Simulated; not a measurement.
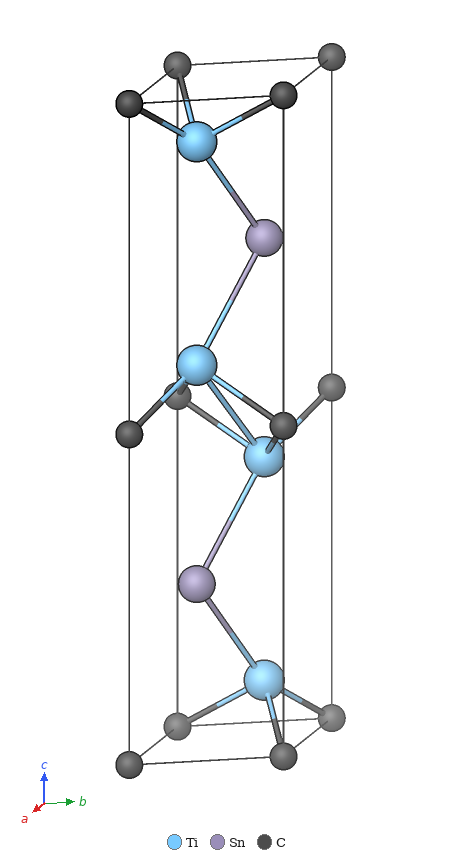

An orthographic ball-and-stick view of the structure, slightly off an axis. The simulation cell is drawn as a box.

The input file of the run:
```yaml
crystal:
  lattice:
    - [3.1655019564, 0.0, 0.0]
    - [-1.5827509782, 2.74140511, 0.0]
    - [0.0, 0.0, 13.7168531169]
  atoms:
    - { symbol: Ti, position: [0.3333333333, 0.6666666667, 0.0809835412] }
    - { symbol: Ti, position: [0.3333333333, 0.6666666667, 0.4190164588] }
    - { symbol: Ti, position: [0.6666666667, 0.3333333333, 0.5809835412] }
    - { symbol: Ti, position: [0.6666666667, 0.3333333333, 0.9190164588] }
    - { symbol: Sn, position: [0.3333333333, 0.6666666667, 0.75] }
    - { symbol: Sn, position: [0.6666666667, 0.3333333333, 0.25] }
    - { symbol: C, position: [0.0, 0.0, 0.0] }
    - { symbol: C, position: [0.0, 0.0, 0.5] }
basis:
  ecutwfc: 500
kpoints:
  mp_grid: { grid: [12, 12, 4] }
  band_path:
    path:
      - [[0.0, 0.0, 0.0], [0.5, 0.0, 0.0], [0.33333333, 0.33333333, 0.0], [0.0, 0.0, 0.0], [0.0, 0.0, 0.5], [0.5, 0.0, 0.5], [0.33333333, 0.33333333, 0.5], [0.0, 0.0, 0.5]]
      - [[0.5, 0.0, 0.5], [0.5, 0.0, 0.0]]
      - [[0.33333333, 0.33333333, 0.5], [0.33333333, 0.33333333, 0.0]]
    npoints: 14
hamiltonian:
  xc: r2scan
scf:
  occupations: { method: gaussian, width: 0.1 }
  n_extra_bands: 20
output:
  forces: true
  stress: true
  eigenvalues: true
  populations: true
  dos: { projected: true, de: 0.02, nscf_kmesh: { grid: [18, 18, 6] } }
  bader: true
  write_density: true
  write_potential: true
  elf: true
  volumetric_format: npy
```
Run as:
```sh
dft run input.yaml --threads 2 --pin off --max-ram 5120MiB --backend cpu --events-out ev --progress --plain --runs-dir out
```

Electronic-structure method: unnamed code, DFT r2SCAN, scalar-relativistic, plane waves, PAW. Parameters: a basis cut at 500 eV, a 12×12×4 mesh of k-points, Gaussian smearing of 0.1 eV, no spin polarisation.

Q: What are the atomic charges by Bader's partition?

A: Ti +1.50 e; Sn -0.88 e; C -2.11 e.

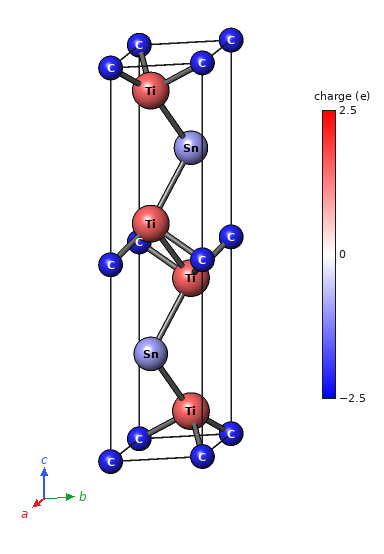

The atoms coloured by those charges.

The model was built from a structure listed in the Materials Project. Earlier steps of the study, as a rule a relaxation of our own, may have changed the cell and positions, so they can lie some per cent off the listed ones. An electronic-structure calculation with the program was run on it.

Time and hardware: a run of the r2SCAN single point behind this (8 atoms in its input) took 1.9 min on 2 threads of Arm Neoverse V1, with a peak memory of 1.2 GiB. The host was shared with other jobs. The program was a development build.
